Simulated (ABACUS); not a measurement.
# Geometry relaxation of TaN (part 2 of 3)

TaN (Fm-3m, 2 atoms in the cell); Kohn-Sham DFT of a periodic cell, PBE, PseudoDojo NC SR 0.4.1 PBE standard, no spin polarisation (ABACUS 3.10.1); cutoff 1360.57 eV, 9×9×9 k-mesh, fermi-dirac of 0.05 eV. The structure derives from a Materials Project entry.

Geometry of the input (Å; fractional positions):
```
-2.2113  0.0000  2.2113
0.0000  2.2113  2.2113
-2.2113  2.2113  0.0000
Ta 0.5000  0.5000  0.5000
N  0.0000  0.0000  0.0000
```

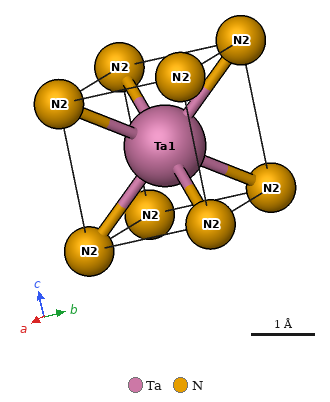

*The geometry at step 1 of the log (ball-and-stick view of the cell of the calculation, seen slightly off an axis; atoms are numbered from 1 in the order of the input).*

The program's output, continued
```
 Density error is 3.90286009744e-08
----------------------------------------------------------
     Energy           Rydberg                 eV
----------------------------------------------------------
 E_KohnSham     -151.0758371403      -2055.4922152278
 E_KS(sigma->0) -151.0755515850      -2055.4883300495
 E_Harris       -151.0758368676      -2055.4922115172
 E_band         -3.9533883854        -53.7886084484
 E_one_elec     -7.1161546654        -96.8202512983
 E_Hartree      15.2505485688        207.4943581608
 E_xc           -35.8333569411       -487.5378328667
 E_Ewald        -123.3763029921      -1678.6207188670
 E_entropy(-TS) -0.0005711105        -0.0077703566
 E_descf        0.0000000000         0.0000000000
 E_exx          0.0000000000         0.0000000000
 E_Fermi        1.5479076546         21.0603640801
----------------------------------------------------------

 charge density convergence is achieved
 final etot is -2055.4922152 eV
 EFERMI = 21.06036408 eV

 STATE ENERGY(eV) AND OCCUPATIONS    NSPIN == 1
[... levels at 35 further k points ...]

 correction force for each atom along direction 1 is -2.30632e-14
 correction force for each atom along direction 2 is 1.09689e-14
 correction force for each atom along direction 3 is 2.23784e-14
------------------------------------------------------------------------------------------
 TOTAL-FORCE (eV/Angstrom)
------------------------------------------------------------------------------------------
                       Ta1         0.0000000000         0.0000000000         0.0000000000
                        N1         0.0000000000         0.0000000000         0.0000000000
------------------------------------------------------------------------------------------

----------------------------------------------------------------
 TOTAL-STRESS (KBAR)
----------------------------------------------------------------
       -10.7439422229         0.0000000000        -0.0000000000
        -0.0000000000       -10.7439422229         0.0000000000
        -0.0000000000        -0.0000000000       -10.7439422229
----------------------------------------------------------------
 TOTAL-PRESSURE: -10.743942 KBAR

 Largest gradient in force is 0.000000 eV/A.
 Threshold is 0.020000 eV/A.

 Largest gradient in stress is 10.743942 kbar.
 Threshold is 1.000000 kbar.

 Relaxation is not converged yet!
DIRECT COORDINATES
    atom                   x                   y                   z     mag                  vx                  vy                  vz
taud_Ta1            0.5000000000        0.5000000000        0.5000000000  0.0000        0.0000000000        0.0000000000        0.0000000000
taud_N1            0.0000000000        0.0000000000        0.0000000000  0.0000        0.0000000000        0.0000000000        0.0000000000

                          Volume (Bohr^3) = 144.361316
                             Volume (A^3) = 21.392114

 Lattice vectors: (Cartesian coordinate: in unit of a_0)
            -0.498187           -0.000000           +0.498187
            +0.000000           +0.498187           +0.498187
            -0.498187           +0.498187           +0.000000
 Reciprocal vectors: (Cartesian coordinate: in unit of 2 pi/a_0)
            -1.003639           -1.003639           +1.003639
            +1.003639           +1.003639           +1.003639
            -1.003639           +1.003639           -1.003639

 -------------------------------------------
 STEP OF RELAXATION : 2
 -------------------------------------------

[... set-up of the moved cell ...]

 LCAO ALGORITHM --------------- ION=   2  ELEC=   1--------------------------------

 Density error is 0.000619585642
----------------------------------------------------------
     Energy           Rydberg                 eV
----------------------------------------------------------
 E_KohnSham     -151.0757597797      -2055.4911626832
 E_Harris       -151.0636846189      -2055.3268716915
 E_Fermi        1.5660066278         21.3066132444
----------------------------------------------------------

[... 4 further cycles ...]
 LCAO ALGORITHM --------------- ION=   2  ELEC=   6--------------------------------

 Density error is 0.000000017442
----------------------------------------------------------
     Energy           Rydberg                 eV
----------------------------------------------------------
 E_KohnSham     -151.0757615910      -2055.4911873275
 E_KS(sigma->0) -151.0754818052      -2055.4873806462
 E_Harris       -151.0757615867      -2055.4911872687
 E_band         -3.6529508693        -49.7009463366
 E_one_elec     -6.5023338194        -88.4687902417
 E_Hartree      15.1096430767        205.5772405895
 E_xc           -35.8572678438       -487.8631573873
 E_Ewald        -123.8252434330      -1684.7288669254
 E_entropy(-TS) -0.0005595716        -0.0076133627
 E_descf        0.0000000000         0.0000000000
 E_exx          0.0000000000         0.0000000000
 E_Fermi        1.5663299579         21.3110123756
----------------------------------------------------------

 charge density convergence is achieved
 final etot is -2055.49118732751 eV
 EFERMI = 21.31101237560 eV

 STATE ENERGY(eV) AND OCCUPATIONS    NSPIN == 1
[... levels at 35 further k points ...]

 correction force for each atom along direction 1 is -0.000000
 correction force for each atom along direction 2 is 0.000000
 correction force for each atom along direction 3 is 0.000000
------------------------------------------------------------------------------------------
 TOTAL-FORCE (eV/Angstrom)
------------------------------------------------------------------------------------------
                       Ta1         0.0000000000         0.0000000000         0.0000000000
                        N1         0.0000000000         0.0000000000         0.0000000000
------------------------------------------------------------------------------------------

----------------------------------------------------------------
 TOTAL-STRESS (KBAR)
----------------------------------------------------------------
        25.3459891991         0.0000000000        -0.0000000000
        -0.0000000000        25.3459891991        -0.0000000000
        -0.0000000000        -0.0000000000        25.3459891991
----------------------------------------------------------------
 TOTAL-PRESSURE: 25.345989 KBAR

 Largest gradient in force is 0.000000 eV/A.
 Threshold is 0.020000 eV/A.

 Largest gradient in stress is 25.345989 kbar.
 Threshold is 1.000000 kbar.

 Relaxation is not converged yet!
DIRECT COORDINATES
    atom                   x                   y                   z     mag                  vx                  vy                  vz
taud_Ta1            0.5000000000        0.5000000000        0.5000000000  0.0000        0.0000000000        0.0000000000        0.0000000000
taud_N1            0.0000000000        0.0000000000        0.0000000000  0.0000        0.0000000000        0.0000000000        0.0000000000

                          Volume (Bohr^3) = 145.458137
                             Volume (A^3) = 21.554646

 Lattice vectors: (Cartesian coordinate: in unit of a_0)
            -0.499446           -0.000000           +0.499446
            +0.000000           +0.499446           +0.499446
            -0.499446           +0.499446           +0.000000
 Reciprocal vectors: (Cartesian coordinate: in unit of 2 pi/a_0)
            -1.001110           -1.001110           +1.001110
            +1.001110           +1.001110           +1.001110
            -1.001110           +1.001110           -1.001110

 -------------------------------------------
 STEP OF RELAXATION : 3
 -------------------------------------------

[... set-up of the moved cell ...]

 LCAO ALGORITHM --------------- ION=   3  ELEC=   1--------------------------------

 Density error is 0.001051992766
----------------------------------------------------------
     Energy           Rydberg                 eV
----------------------------------------------------------
 E_KohnSham     -151.0758504076      -2055.4923957392
 E_Harris       -151.0964183860      -2055.7722374414
 E_Fermi        1.5540681273         21.1441816115
----------------------------------------------------------

[... 4 further cycles ...]
 LCAO ALGORITHM --------------- ION=   3  ELEC=   6--------------------------------

 Density error is 0.000000027839
----------------------------------------------------------
     Energy           Rydberg                 eV
----------------------------------------------------------
 E_KohnSham     -151.0758556633      -2055.4924672465
 E_KS(sigma->0) -151.0755718787      -2055.4886061590
 E_Harris       -151.0758559021      -2055.4924704956
 E_band         -3.8619125124        -52.5440153455
 E_one_elec     -6.9288897900        -94.2723819575
 E_Hartree      15.2074559371        206.9080528280
 E_xc           -35.8406294316       -487.6367801769
 E_Ewald        -123.5132248096      -1680.4836357650
 E_entropy(-TS) -0.0005675692        -0.0077221751
 E_descf        0.0000000000         0.0000000000
 E_exx          0.0000000000         0.0000000000
 E_Fermi        1.5535181993         21.1366994569
----------------------------------------------------------

 charge density convergence is achieved
 final etot is -2055.49246724653 eV
 EFERMI = 21.13669945690 eV

 STATE ENERGY(eV) AND OCCUPATIONS    NSPIN == 1
 1/35 kpoint (Cartesian) = 0.00000 0.00000 0.00000 (606 pws)
       1     -48.351790       0.002743
       2     -14.560080       0.002743
       3     -14.560080       0.002743
       4     -14.560080       0.002743
       5       2.517610       0.002743
       6      17.427214       0.002743
       7      17.427214       0.002743
       8      17.427214       0.002743
       9      19.195269       0.002743
      10      19.195269       0.002743
      11      19.195269       0.002743
      12      21.330166       0.000056
      13      21.330166       0.000056

 2/35 kpoint (Cartesian) = -0.11123 0.11123 0.11123 (617 pws)
       1     -48.345709       0.021948
       2     -14.661006       0.021948
       3     -14.569339       0.021948
       4     -14.569339       0.021948
       5       2.801122       0.021948
       6      16.154966       0.021948
       7      16.580318       0.021948
       8      16.580318       0.021948
       9      19.613062       0.021948
      10      19.613062       0.021948
      11      19.656886       0.021948
      12      22.401746       0.000000
      13      22.401746       0.000000

 3/35 kpoint (Cartesian) = -0.22247 0.22247 0.22247 (613 pws)
       1     -48.330283       0.021948
       2     -14.908328       0.021948
       3     -14.592698       0.021948
       4     -14.592698       0.021948
       5       3.557805       0.021948
       6      14.134615       0.021948
       7      15.305654       0.021948
       8      15.305654       0.021948
       9      20.272923       0.021948
      10      20.566316       0.021948
      11      20.566316       0.021948
      12      24.522303       0.000000
      13      24.522303       0.000000

 4/35 kpoint (Cartesian) = -0.33370 0.33370 0.33370 (610 pws)
       1     -48.312688       0.021948
       2     -15.176658       0.021948
       3     -14.619086       0.021948
       4     -14.619086       0.021948
       5       4.536320       0.021948
       6      12.321385       0.021948
       7      14.334053       0.021948
       8      14.334053       0.021948
       9      21.299830       0.000809
      10      21.853624       0.000000
      11      21.853624       0.000000
      12      26.140568       0.000000
      13      26.718586       0.000000

 5/35 kpoint (Cartesian) = -0.44494 0.44494 0.44494 (610 pws)
       1     -48.301185       0.021948
       2     -15.345144       0.021948
       3     -14.636187       0.021948
       4     -14.636187       0.021948
       5       5.315072       0.021948
       6      11.151713       0.021948
       7      13.824267       0.021948
       8      13.824267       0.021948
       9      22.759366       0.000000
      10      22.937575       0.000000
      11      22.937575       0.000000
      12      25.402367       0.000000
      13      28.346475       0.000000

 6/35 kpoint (Cartesian) = 0.00000 0.00000 0.22247 (618 pws)
       1     -48.343684       0.016461
       2     -14.654727       0.016461
       3     -14.591912       0.016461
       4     -14.591912       0.016461
       5       2.876876       0.016461
       6      15.406746       0.016461
       7      16.859373       0.016461
       8      16.859373       0.016461
       9      18.637485       0.016461
      10      20.365680       0.016461
      11      20.365680       0.016461
      12      21.529706       0.000006
      13      22.393565       0.000000

[... levels at 29 further k points ...]

 correction force for each atom along direction 1 is 0.000000
 correction force for each atom along direction 2 is -0.000000
 correction force for each atom along direction 3 is 0.000000
------------------------------------------------------------------------------------------
 TOTAL-FORCE (eV/Angstrom)
------------------------------------------------------------------------------------------
                       Ta1         0.0000000000         0.0000000000         0.0000000000
                        N1         0.0000000000         0.0000000000         0.0000000000
------------------------------------------------------------------------------------------

----------------------------------------------------------------
 TOTAL-STRESS (KBAR)
----------------------------------------------------------------
         0.0887118624        -0.0000000000         0.0000000000
        -0.0000000000         0.0887118624        -0.0000000000
         0.0000000000         0.0000000000         0.0887118624
----------------------------------------------------------------
 TOTAL-PRESSURE: 0.088712 KBAR

 Largest gradient in force is 0.000000 eV/A.
 Threshold is 0.020000 eV/A.

 Largest gradient in stress is 0.088712 kbar.
 Threshold is 1.000000 kbar.

 Relaxation is converged!

 --------------------------------------------
 !FINAL_ETOT_IS -2055.4924672465322146 eV
 --------------------------------------------
```

File mulliken.txt
```
 2
CALCULATE THE MULLIkEN ANALYSIS FOR EACH ATOM
 Total charge:	18
Decomposed Mulliken populations
0                             Zeta of Ta              Spin 1
s                                      0              2.0027
s                                      1              0.4242
s                                      2              0.0091
s                                      3             -0.0002
SUM OVER M+Zeta                                       2.4358

pz                                     0              1.9618
px                                     0              1.9569
py                                     0              1.9465
SUM OVER M                                            5.8651
pz                                     1              0.1936
px                                     1              0.1046
py                                     1              0.4353
SUM OVER M                                            0.7334
pz                                     2              0.0138
px                                     2              0.0083
py                                     2             -0.0030
SUM OVER M                                            0.0190
SUM OVER M+Zeta                                       6.6176

dz^2                                   0              0.4224
dxz                                    0              0.6026
dyz                                    0              0.3607
dx^2-y^2                               0              0.3618
dxy                                    0              1.0055
SUM OVER M                                            2.7529
dz^2                                   1             -0.0830
dxz                                    1             -0.0502
dyz                                    1             -0.0367
dx^2-y^2                               1             -0.0614
dxy                                    1             -0.0462
SUM OVER M                                           -0.2776
dz^2                                   2             -0.0095
dxz                                    2             -0.0052
dyz                                    2             -0.0004
dx^2-y^2                               2             -0.0094
dxy                                    2             -0.0002
SUM OVER M                                           -0.0247
SUM OVER M+Zeta                                       2.4506

fz^3                                   0              0.0770
fxz^2                                  0              0.0545
fyz^2                                  0              0.0261
fzx^2-zy^2                             0              0.0285
fxyz                                   0              0.0244
fx^3-3*xy^2                            0              0.0946
f3yx^2-y^3                             0              0.0939
SUM OVER M                                            0.3991
SUM OVER M+Zeta                                       0.3991

SUM OVER M+Zeta+L                                    11.9031

Total Charge on atom:                 Ta             11.9031


1                              Zeta of N              Spin 1
s                                      0              1.9028
s                                      1              0.0155
s                                      2             -0.0065
SUM OVER M+Zeta                                       1.9118

pz                                     0              1.3287
px                                     0              1.3189
py                                     0              1.2869
SUM OVER M                                            3.9345
pz                                     1             -0.0005
px                                     1             -0.0061
py                                     1             -0.0093
SUM OVER M                                           -0.0158
pz                                     2              0.0028
px                                     2              0.0064
py                                     2              0.0013
SUM OVER M                                            0.0105
SUM OVER M+Zeta                                       3.9291

dz^2                                   0              0.0082
dxz                                    0              0.0471
dyz                                    0              0.0203
dx^2-y^2                               0              0.0106
dxy                                    0              0.0974
SUM OVER M                                            0.1837
dz^2                                   1             -0.0170
dxz                                    1              0.0076
dyz                                    1             -0.0032
dx^2-y^2                               1             -0.0104
dxy                                    1              0.0149
SUM OVER M                                           -0.0081
SUM OVER M+Zeta                                       0.1755

fz^3                                   0              0.0099
fxz^2                                  0              0.0140
fyz^2                                  0              0.0103
fzx^2-zy^2                             0              0.0076
fxyz                                   0              0.0062
fx^3-3*xy^2                            0              0.0140
f3yx^2-y^3                             0              0.0185
SUM OVER M                                            0.0804
SUM OVER M+Zeta                                       0.0804

SUM OVER M+Zeta+L                                     6.0969

Total Charge on atom:                  N              6.0969
```

Trajectory as extended XYZ (Å, eV, eV/Å), 3 frames, from step=0 to step=2
```
2
Lattice="-2.2113 0.0000 2.2113 0.0000 2.2113 2.2113 -2.2113 2.2113 0.0000" Properties=species:S:1:pos:R:3:forces:R:3 step=0 energy=-2055.49222 pressure_GPa=-1.07
Ta   -2.2113    2.2113    2.2113    0.0000   0.0000   0.0000
N     0.0000    0.0000    0.0000    0.0000   0.0000   0.0000
2
Lattice="-2.2033 -0.0000 2.2033 0.0000 2.2033 2.2033 -2.2033 2.2033 0.0000" Properties=species:S:1:pos:R:3:forces:R:3 step=1 energy=-2055.49119 pressure_GPa=2.53
Ta   -2.2033    2.2033    2.2033    0.0000   0.0000   0.0000
N     0.0000    0.0000    0.0000    0.0000   0.0000   0.0000
2
Lattice="-2.2089 -0.0000 2.2089 0.0000 2.2089 2.2089 -2.2089 2.2089 0.0000" Properties=species:S:1:pos:R:3:forces:R:3 step=2 energy=-2055.49247 pressure_GPa=0.01
Ta   -2.2089    2.2089    2.2089    0.0000   0.0000   0.0000
N     0.0000    0.0000    0.0000    0.0000   0.0000   0.0000
```

Run time: the PBE cell relaxation behind this (2 atoms in its input) took 22 s of wall time on 4 MPI ranks of Intel Xeon Platinum 8488C (Sapphire Rapids). Launch command: `OMP_NUM_THREADS=1 mpirun -np 4 abacus > log`. The host was shared with other jobs, which can slow a run.
